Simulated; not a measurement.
Consider In.

```
CELL_PARAMETERS angstrom
3.18591 0.00000 0.00000
0.00000 3.18591 0.00000
0.00000 0.00000 4.84689
ATOMIC_POSITIONS crystal
In 0.00000 0.00000 0.00000
In 0.50000 0.50000 0.50000
```

Space group I4/mmm; computed without spin polarisation.

These are results of an electronic-structure code, DFT, LDA, PAW with the program's default frozen-core files, scalar-relativistic, not measurements.

Q: What can the converged valence pseudo-density and electron localisation function tell about the bonding?

A: In–In (3.19 Å): the density is about 0.16 e/Å³ at the midpoint; the ELF is about 0.30 at the midpoint; no localised pair shows between them.
In–In (3.31 Å): ρ is about 0.13 e/Å³ halfway; the ELF is about 0.25 at the midpoint (no shared electron pair shows on this line).

Q: Does the calculation make it a metal, or give it a gap?

A: It has no gap at the Fermi level at this level of theory.

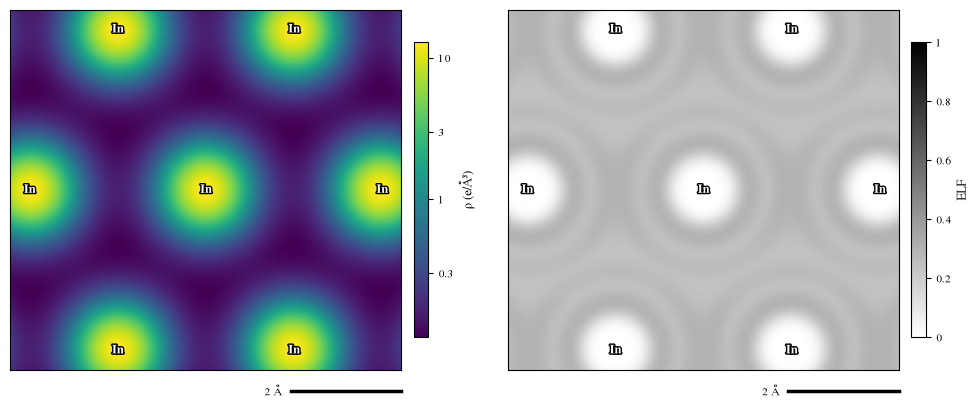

Computed valence pseudo-density and electron localisation function on the (011̄) plane of the conventional cell, in this order. 

In a PAW calculation such maps are meaningful between the atoms, not at the nuclei.

Cost: the run behind this took 6.1 s of wall time on one thread of Arm Neoverse V2, with a peak memory of 0.37 GiB. Command: `dft run input.yaml --threads 1 --pin off --max-ram 3072MiB --backend cpu --events-out ev --progress --plain --runs-dir out`. The host was shared, so the time is rough. The program was a development build.
